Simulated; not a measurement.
Input file:

```
crystal:
  lattice:
    - [0.0, 2.0733527743, 2.0733527743]
    - [2.0733527743, 0.0, 2.0733527743]
    - [2.0733527743, 2.0733527743, 0.0]
  atoms:
    - { symbol: Cu, position: [0.02949772, 0.02810087, 0.90802599] }
    - { symbol: O, position: [0.47050228, 0.47189913, 0.59197401] }
hamiltonian:
  xc: pbe
  pseudopotentials: { kind: paw, source: jth }
kpoints:
  mp_grid: { grid: [11, 11, 11] }
scf:
  occupations: { method: fermi_dirac, width: 0.05 }
output:
  forces: true
  stress: true
  eigenvalues: true
  write_density: true
  write_potential: true
  elf: true
  volumetric_format: npy
```

Run with:

```sh
dft run input.yaml --threads 2 --pin off --max-ram 5632MiB --backend cpu --events-out ev --progress --plain --runs-dir out
```

Below, planes, directions and counts refer to the conventional cell (a = 5.08 Å, b = 2.93 Å, c = 2.93 Å, α = 90.00°, β = 125.26°, γ = 90.00°).

Space group Cm (the run itself found P1); a cell that goes back to a database of computed crystals (as listed there, or changed since), not necessarily the ambient phase; not relaxed (largest force 1.4 eV/Å); computed pressure about 36 GPa in this cell.

Computed with Kohn-Sham DFT of a periodic cell, PBE, JTH PAW.

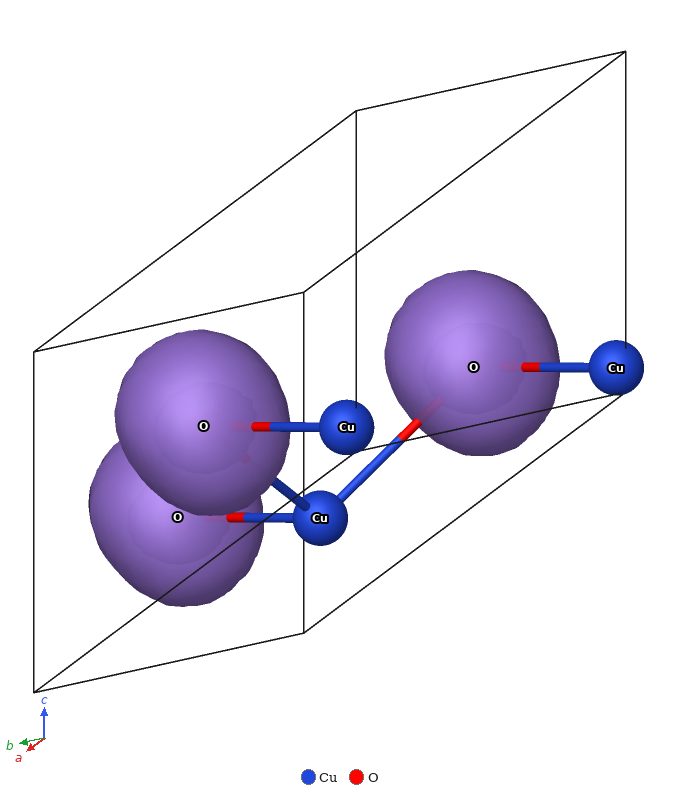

CuO. Isosurface of the ELF at 0.75 (purple), seen at an oblique angle. Core shells and regions of very low density are left out. Sticks mark near contacts.

Question: What do the ELF domains correspond to?

Answer: At this value the surface marks out two regions wrapped around O (the valence shell of each), counted in one cell of 4 atoms. Any copies at cell faces, edges or corners count once. Profiles from the grid: Cu–O (1.84 Å): the ELF peaks at about 0.85 in the valence shell of O, 0.6 Å from its nucleus, and is about 0.20 at the midpoint (no localised pair shows between them).

Question: Does the calculation give a band gap?

Answer: It has no gap at the Fermi level in this calculation; for some compounds with open d or f shells that is a failure of the functional, or of the magnetic order tried, and not a property.

Cost: the PBE single point behind this (2 atoms in its input) took 69 s on 2 threads of Arm Neoverse V1, with a peak memory of 1.3 GiB. The host was shared, so the time is rough. The program was a development build.
